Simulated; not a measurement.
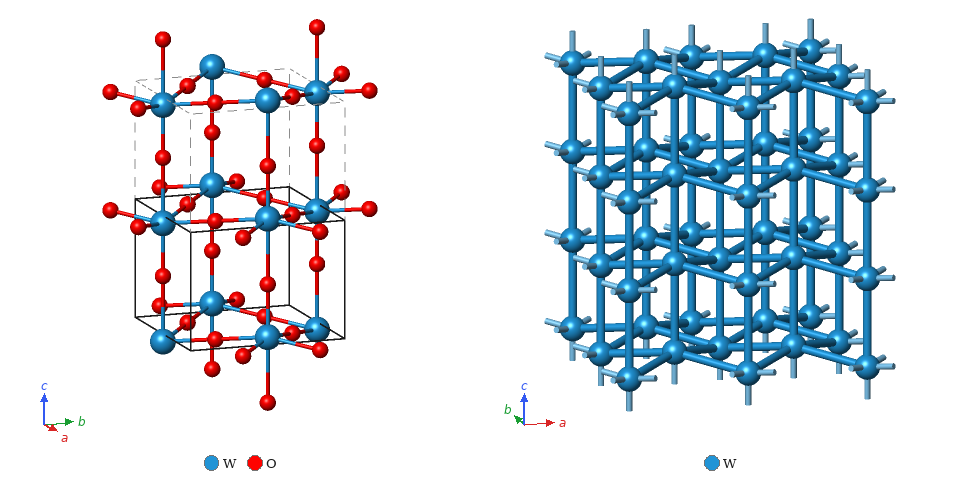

Left: the structure. Right: its underlying net. Nodes are coloured by element. Short stubs are edges that leave the cut-out.

WO₃ (space group P4/nmm, No. 129). Coordinates: the geometry relaxed with DFT PBEsol, scalar-relativistic, plane waves, PAW.

Bonds are taken as O–W below 2.5 Å. Atoms with one bond or none are removed and atoms with two bonds are replaced by edges, until no such atom is left.

The result is a uninodal 6-connected, three-periodic net: W is a 6-connected node. O becomes part of the edges. It is the pcu net, known from NaCl, ReO3 and the B-X framework of perovskite. It is a single net, without interpenetration.

```tsv
node	links	point symbol	coordination sequence
W	6	4¹²·6³	6 18 38 66 102
```

A run of the PBEsol cell relaxation behind this (8 atoms in its input) took 76 s on 2 threads of Arm Neoverse V1, with a peak memory of 0.57 GiB. The host was shared with other jobs. The program was a development build.
